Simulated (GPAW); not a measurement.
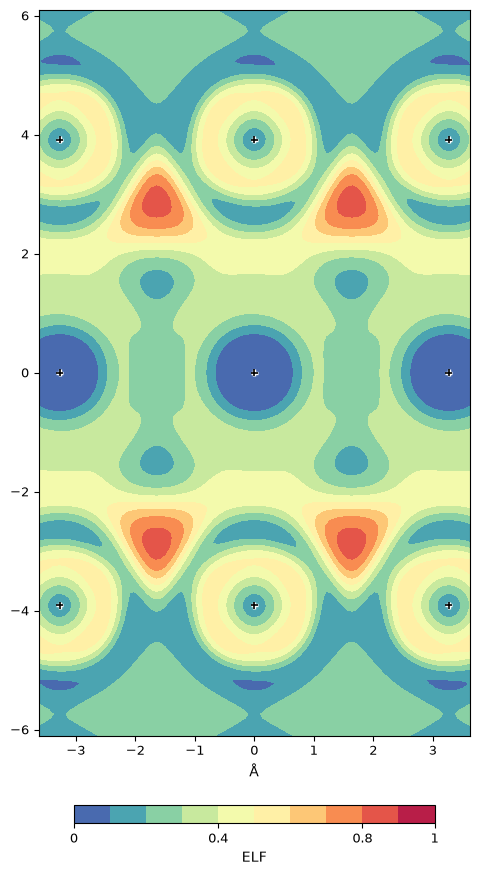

The electron localisation function on a plane through atoms (crosses mark nuclei in the plane).

Theory: Kohn-Sham DFT of a periodic cell, PBE, GPAW PAW data sets (gpaw-data 1.2.1) (GPAW 26.7.0).

Candidates:
A. Zr2Au, a = 3.27 Å, b = 3.27 Å, c = 11.50 Å, α = 90.00°, β = 90.00°, γ = 90.00°. Space group I4/mmm; computed pressure about 5 GPa in this cell.
B. ZrO2, a = 5.09 Å, b = 5.09 Å, c = 5.09 Å, α = 90.00°, β = 90.00°, γ = 90.00°. Space group Fm-3m; a cell that goes back to a database of computed crystals (as listed there, or changed since), not necessarily the ambient phase.
C. TaN, a = 5.20 Å, b = 5.20 Å, c = 2.91 Å, α = 90.00°, β = 90.00°, γ = 120.00°. Space group P-62m; computed pressure about 5 GPa in this cell.

Which system is this?

Answer. Candidate A: Zr2Au on the (010) plane of the conventional cell, which holds Au and Zr. Au–Au (3.27 Å): the ELF is about 0.25 at the midpoint (no shared electron pair shows on this line). Zr–Zr (3.27 Å): the ELF is about 0.25 at the midpoint (no shared electron pair shows on this line).

Time and hardware: 3 timed runs behind this (PBE single point; inputs of 3 to 6 atoms) needed 12 s to 6.2 min of wall time each, on one thread of various AMD EPYC and Arm Neoverse processors. The hosts were shared, so the times are rough.
